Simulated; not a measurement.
A series of calculations on PIr2

### Relaxation

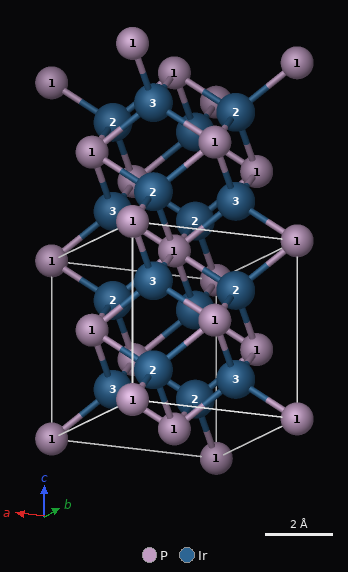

Starting structure of a crystal of PIr₂ (set up in Fm-3m) (coarse preliminary run). Style: ball-and-stick. Shown: the conventional cell (4 times the calculation's cell), repeated 1 × 1 × 2 with one cell outlined, from a free direction. Lengths and directions refer to the drawn axes.

Theory: DFT PBE, scalar-relativistic, plane waves, PAW.

The input:
```yaml
crystal:
  lattice:
    - [0.0, 2.7675, 2.7675]
    - [2.7675, 0.0, 2.7675]
    - [2.7675, 2.7675, 0.0]
  atoms:
    - { symbol: P, position: [0.0, 0.0, 0.0] }
    - { symbol: Ir, position: [0.25, 0.25, 0.25] }
    - { symbol: Ir, position: [0.75, 0.75, 0.75] }
basis:
  ecutwfc: 420
kpoints:
  mp_grid: { grid: [6, 6, 6] }
hamiltonian:
  xc: pbe
scf:
  occupations: { method: gaussian, width: 0.1 }
output:
  forces: true
  stress: true
  eigenvalues: true
relax:
  adjacent_minimum: "off"
  f_tol: 0.05
  max_steps: 80
  cell: { stress_tol: 0.5 }
```

Run as
```bash
dft run input.yaml --threads 1 --pin off --max-ram 1331MiB --backend cpu --events-out ev --progress --plain --runs-dir out
```

### Predict the outcome.

The energy falls by 31.2 meV per cell of the calculation in 2 accepted moves (3 points after the start). All forces vanish by symmetry, so only the cell relaxes. Pressure: 8.42 GPa at the start and −0.15 GPa at the end. The SCF was repeated once at an unchanged geometry on a basis and grid sized afresh for the cell, which shifted the energy by 0.5 meV per cell of the calculation at most. No atom moves by more than 0.005 Å relative to the cell. Cell: a = b = c 5.535 → 5.589 Å (+1.0 %). Volume +2.9 %. Near-neighbour distances that change, for instance: Ir2–Ir3 2.767 → 2.794 Å, P1–Ir2 2.397 → 2.420 Å. The space group stays Fm-3m (No. 225). The run took about 5 core-seconds on a shared host.

History of the run:

```
step  E − E(0), meV/atom  pressure, GPa  volume, Å³/atom                      note
   0                0.00           8.42           14.131                          
   1               -9.14          -2.46           14.672                          
   2              -10.22          -0.14           14.546                          
   3              -10.40          -0.15           14.546  same geometry, new basis
```

The end point in the same view:

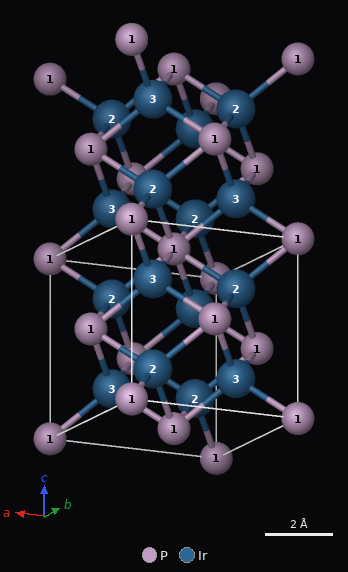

### A change

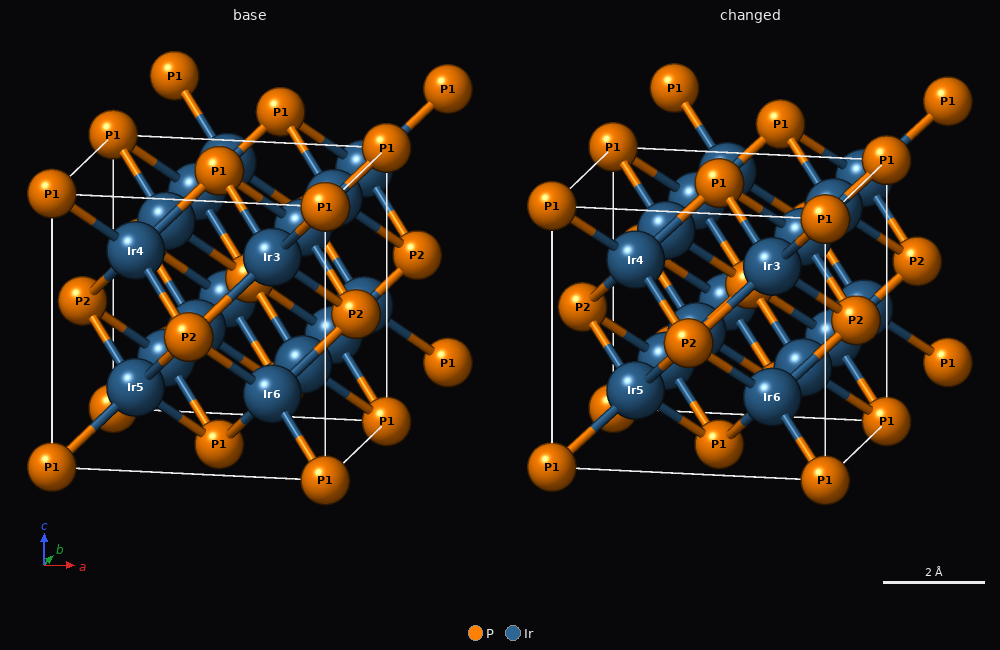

Left: crystalline PIr2 (set up in Fm-3m). Right: the same structure after one change, at the same scale. A ball-and-stick model of the conventional cell (2 times the calculation's cell), repeated 1 × 2 × 1 with one cell outlined, seen slightly off an axis. Lengths and directions refer to the drawn axes.

Method: DFT PBE, scalar-relativistic, plane waves, PAW. Settings: plane-wave cutoff 420 eV; k-point mesh 10 × 10 × 6; occupations gaussian; smearing width 0.1 eV; no spin polarisation.

Q: Which change leads from the left to the right?

A: Strain along c alone, −4.5 %, is applied. Symmetry leaves the atoms no freedom, so this is a single point.

Q: And its effect?

A: Some distances before and after: Ir–P 2.419 → 2.383 Å. The space group (tolerance 0.01 Å) goes from Fm-3m (No. 225) to I4/mmm (No. 139). The energy rises by 59.1 meV per atom. The pressure goes from 0.1 to 15.1 GPa. The principal stresses (compression positive) are 31.7 GPa along c and 6.9 GPa across it. All forces vanish by symmetry.

### Series

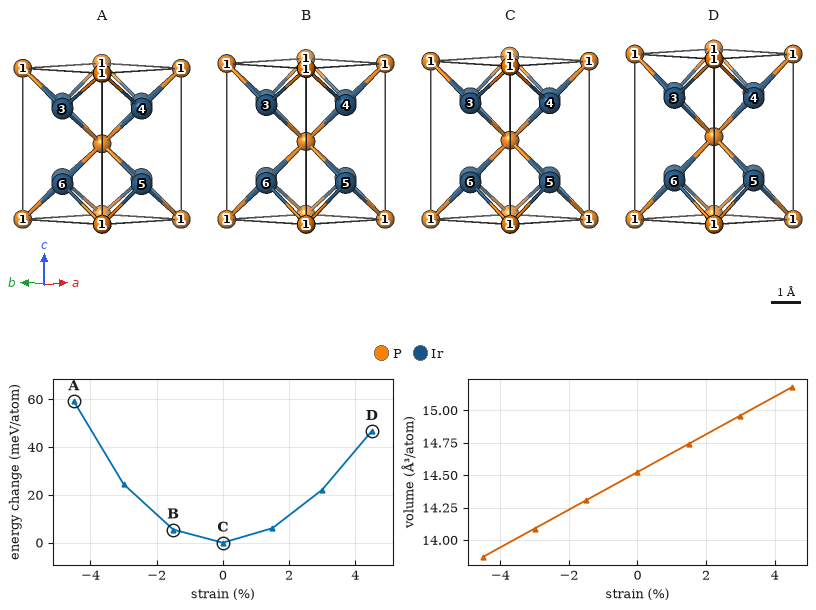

Members of a series of calculations on solid PIr₂ (set up in Fm-3m), marked on the first curve. Style: ball-and-stick. Shown: the cell of the calculation, from a free direction.

Theory: DFT PBE, scalar-relativistic, plane waves, PAW. Set-up: plane-wave cutoff 420 eV; k-point mesh 10 × 10 × 6; occupations gaussian; smearing width 0.1 eV; no spin polarisation.

Describe the series.

Answer. Strain along c alone, the other axes held, atoms relaxed. A (strain −4.5 %): energy change 59.1 meV/atom, volume 13.87 Å³ per atom. B (strain −1.5 %): energy change 5.5 meV/atom, volume 14.31 Å³ per atom. C (strain 0.0 %): energy change 0.0 meV/atom, volume 14.52 Å³ per atom. D (strain 4.5 %): energy change 46.7 meV/atom, volume 15.18 Å³ per atom. The rest compares A with D. The drawn cell changes as follows: a = b unchanged at 3.950 Å, c 5.335 → 5.837 Å (+9.4 %); the volume changes by +9.4 %. Some distances before and after: Ir–P 2.383 → 2.456 Å.
